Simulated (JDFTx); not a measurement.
**Energy of BeS along an even scaling of the cell**

System: BeS (F-43m, 2 atoms in the cell).
Method: Kohn-Sham DFT of a periodic cell, PBE, PseudoDojo-SR-PBE-0.5-standard, no spin polarisation (JDFTx 1.7.0 (patched build)).

The 7 runs differ only in the geometry, by an even scaling of the cell at fixed fractional positions. The structure derives from an entry of the Crystallography Open Database.

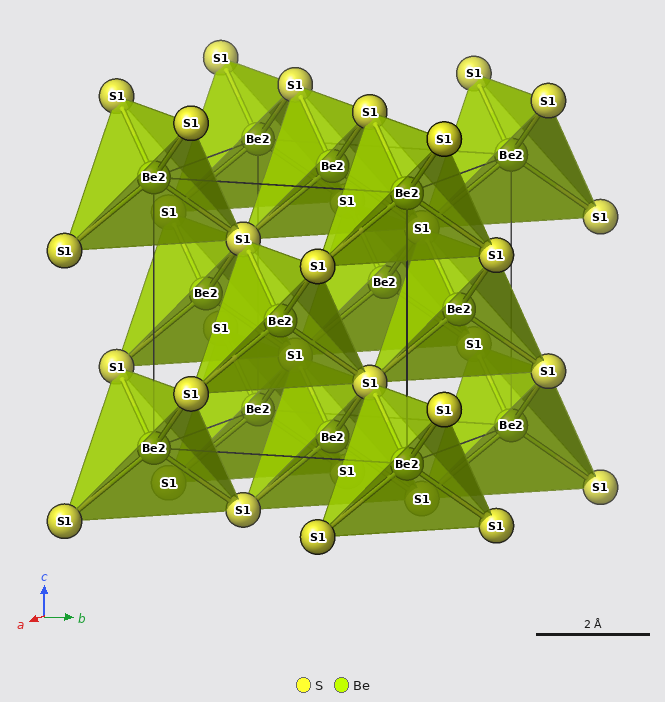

Figure 1. The structure of run 4 (polyhedral view of the cell 4 times as large as that of the calculation, set on its symmetry axes, seen slightly off an axis; polyhedra are completed across the faces of the cell; atoms are numbered from 1 in the order of the input).

**Input of run 4**
```
lattice \
    0.0000000000     4.5825858522     4.5825858522 \
    4.5825858522     0.0000000000     4.5825858522 \
    4.5825858522     4.5825858522     0.0000000000
coords-type Lattice
ion S      0.7500000000     0.7500000000     0.7500000000 1
ion Be     0.0000000000     0.0000000000     0.0000000000 1

ion-species pseudo/S.upf
ion-species pseudo/Be.upf
elec-cutoff 44 352
elec-ex-corr gga-PBE
kpoint-folding 9 9 9
elec-smearing Fermi 0.0018374661
elec-n-bands 10
electronic-SCF nIterations 100 energyDiffThreshold 1e-09
electronic-minimize nIterations 30 energyDiffThreshold 1e-7
forces-output-coords Cartesian

dump-name run.$VAR
dump End Ecomponents EigStats BandEigs Kpoints Forces Stress
```

Command:
```bash
jdftx -c 1 -i BeS.in -o BeS.out
```

Lattice vectors (Å) and fractional positions of run 4:
```
   0.000000    2.425000    2.425000
   2.425000    0.000000    2.425000
   2.425000    2.425000    0.000000
S   0.750000  0.750000  0.750000
Be  0.000000  0.000000  0.000000
```

Run 5 differs from it as follows:
```diff
-    0.0000000000     4.5825858522     4.5825858522 \
-    4.5825858522     0.0000000000     4.5825858522 \
-    4.5825858522     4.5825858522     0.0000000000
+    0.0000000000     4.6129349874     4.6129349874 \
+    4.6129349874     0.0000000000     4.6129349874 \
+    4.6129349874     4.6129349874     0.0000000000
```

**Results, with one run withheld**

```tsv
run	volume per atom (Å³)	free energy per atom, from the lowest run given (meV)	pressure (GPa)	gap on the mesh (eV)
1	13.405	26.76	8.62	3.07
2	13.690	13.67	6.09	3.12
3	13.975	4.89	3.79	3.16
4	14.261	0.00	1.70	3.21
5	14.546	?	?	?
6	14.831	0.56	−1.93	3.29
7	15.116	5.39	−3.50	3.32
```

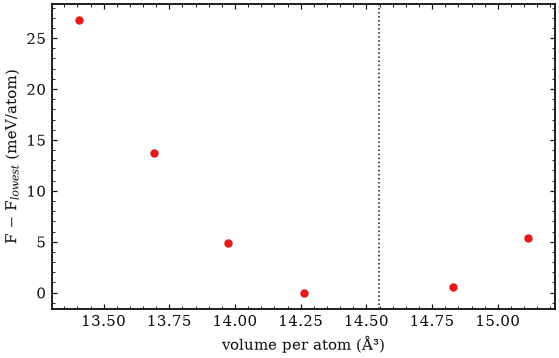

Figure 2. Free energy per atom of the runs given; the dotted line marks run 5.

What should run 5 give?

A cubic polynomial in V^(−2/3) (the Birch–Murnaghan form), fitted to the 6 runs given, misses them by under 0.01 meV per atom. With x = V^(−2/3) − 0.17060 Å⁻², it reads F = 0.84207 + 1713.5 x + 3.3484e+05 x² − 1.4177e+05 x³ (meV per atom). At run 5 it gives −1.33 meV per atom, and the run itself gives −1.34. The slope of the fit gives a pressure −dF/dV of −0.19 GPa there, and the run prints −0.20 GPa. The fit has its minimum at 14.516 Å³ per atom, where V d²F/dV² gives 93.1 GPa: the bulk modulus at this level, since symmetry fixes the shape and the positions. The gap on the mesh goes, without turning, from 3.07 eV in run 1 to 3.32 eV in run 7; run 5 has 3.25 eV. These are gaps of this functional on this mesh, which can miss the band edges; they aren't the measured gap.

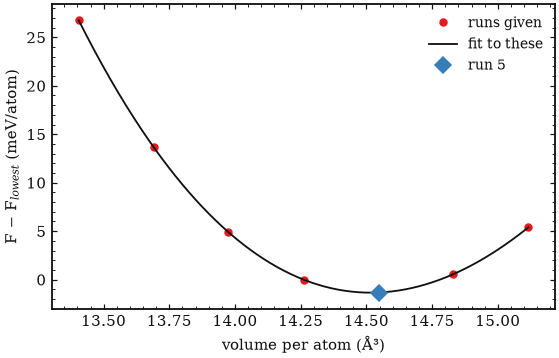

Figure 3. The fit and the withheld run.

**Some lines of the output (run 5)**
```
[...]
unit cell volume = 196.319
     Etot =      -24.2920958485622300
        F =      -24.2920958485622300
	HOMO-LUMO gap: +0.119390
	Optical gap  : +0.208423 at state 0 ( [ +0.000000 +0.000000 +0.000000 ] spin 0 )
```

Timing: 7 timed runs behind this (PBE equation of state; inputs of 2 atoms) took 85 to 87 s of wall time each (median 86 s), on one thread of Arm Neoverse N1. The hosts were shared, so the times are rough.
